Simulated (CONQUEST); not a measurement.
# Energy of TiAs along an even scaling of the cell

System: TiAs (P6₃/mmc, 8 atoms in the cell).
Method: Kohn-Sham DFT of a periodic cell, PBE, PseudoDojo NC PBE, no spin polarisation (CONQUEST 1.3).

The 7 runs differ only in the geometry, by an even scaling of the cell at fixed fractional positions. The structure derives from a Materials Project entry.

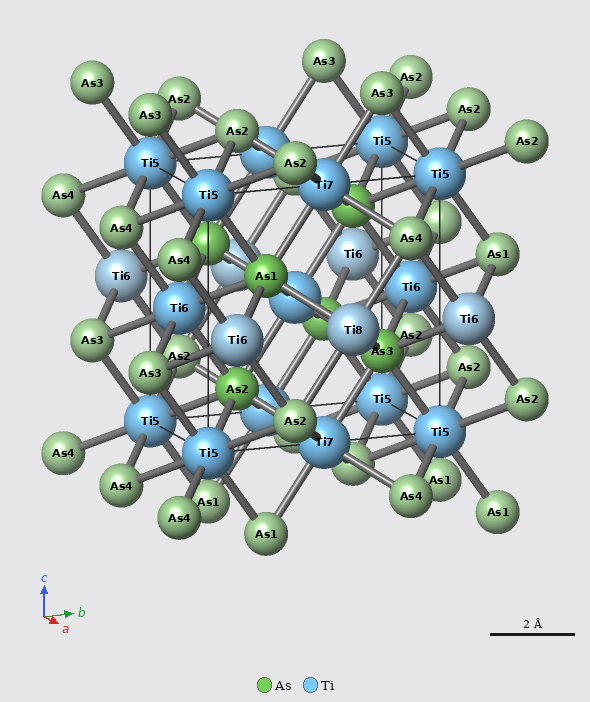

Figure 1. The structure of run 4 (ball-and-stick view of the cell of the calculation, seen slightly off an axis; neighbours outside the cell are drawn fainter; atoms are numbered from 1 in the order of the input).

### Input of run 4
```
IO.Title TiAs
IO.Coordinates coords.dat
IO.FractionalAtomicCoords T
IO.Iprint 2
IO.Iprint_init 1
General.NumberOfSpecies 2
General.PseudopotentialType hamann
AtomMove.TypeOfRun static
AtomMove.FullStress T
Grid.PointsAlongX 40
Grid.PointsAlongY 64
Grid.PointsAlongZ 72
DM.SolutionMethod diagon
Diag.MPMesh T
Diag.GammaCentred T
Diag.MPMeshX 7
Diag.MPMeshY 5
Diag.MPMeshZ 4
Diag.kT 0.00183747
minE.SCTolerance 1e-6
SC.MaxIters 100
IO.AtomChargeOutput T
%block ChemicalSpeciesLabel
1 74.920 As
2 47.880 Ti
%endblock
```

Command:
```bash
OMP_NUM_THREADS=1 Conquest
```

Lattice vectors (Å) and fractional positions of run 4:
```
   3.680188    0.000000    0.000000
   0.000000    6.023667    0.000000
   0.000000    0.000000    6.374272
As  0.000000  0.250000  0.666667
As  0.500000  0.250000  0.166667
As  0.000000  0.750000  0.333333
As  0.500000  0.750000  0.833333
Ti  0.000000  0.000000  0.000000
Ti  0.500000  0.000000  0.500000
Ti  0.000000  0.500000  0.000000
Ti  0.500000  0.500000  0.500000
```

Run 3 has the same physical settings and fractional positions; its lattice vectors (Å) are:
```
   3.655488    0.000000    0.000000
   0.000000    5.983239    0.000000
   0.000000    0.000000    6.331490
```

### Results, with one run withheld

```tsv
run	volume per atom (Å³)	free energy per atom, from the lowest run given (meV)	pressure (GPa)
1	16.603	56.42	12.49
2	16.957	32.56	9.21
3	17.310	?	?
4	17.663	5.11	3.54
5	18.017	0.00	1.13
6	18.370	0.26	−1.30
7	18.723	5.51	−3.36
```

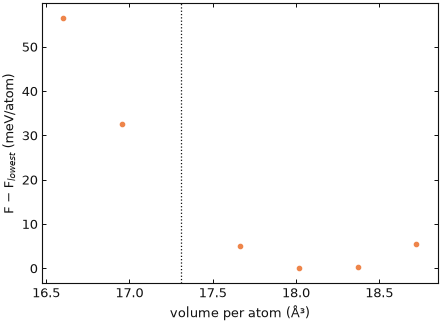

Figure 2. Free energy per atom of the runs given; the dotted line marks run 3.

What should run 3 give?

A cubic polynomial in V^(−2/3) (the Birch–Murnaghan form), fitted to the 6 runs given, misses them by at most 0.10 meV per atom. With x = V^(−2/3) − 0.14726 Å⁻², it reads F = 4.3121 + 3691.8 x + 7.0844e+05 x² − 1.8497e+06 x³ (meV per atom). At run 3 it gives 15.71 meV per atom, and the run itself gives 15.71. The slope of the fit gives a pressure −dF/dV of 6.23 GPa there, and the run prints 6.15 GPa. The two needn't agree exactly: the fit is approximate, and the printed stress carries an error of its own. The fit has its minimum at 18.171 Å³ per atom, where V d²F/dV² gives 119 GPa. Cell shape and fractional positions are held, so this is the stiffness under even scaling; the relaxed bulk modulus wasn't computed.

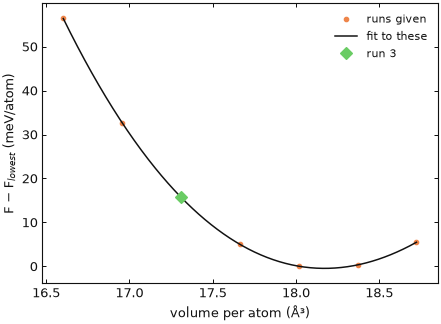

Figure 3. The fit and the withheld run.

### Some lines of the output (run 3)
```
[...]
          DFT Total Energy                 :      -661.831766012701792 Ha
          Free Energy (E-TS)               :      -661.879546000759319 Ha
          DFT Total Energy                 :      -661.870082710283214 Ha
          Free Energy (E-TS)               :      -661.877577919335977 Ha
          DFT Total Energy                 :      -661.875169422958834 Ha
          Free Energy (E-TS)               :      -661.877558370070915 Ha
          DFT Total Energy                 :      -661.875251217778668 Ha
          Free Energy (E-TS)               :      -661.877557505800837 Ha
          DFT Total Energy                 :      -661.875247723727171 Ha
          Free Energy (E-TS)               :      -661.877557511048053 Ha
          DFT Total Energy                 :      -661.875249961935651 Ha
      | Free Energy as E-TS      =      -661.877557511048053 Ha
      |* DFT total energy        =      -661.875249961935651 Ha
    force: Average pressure:      6.14947173 GPa
```

Notes: With a small basis of atomic orbitals these values can differ much from converged plane-wave results.

Timing: 7 timed runs behind this (PBE equation of state) needed 3 to 4.3 min of wall time each (median 4 min), on one thread of Intel Xeon 6975P-C (Granite Rapids). The hosts were shared, so the times are rough.
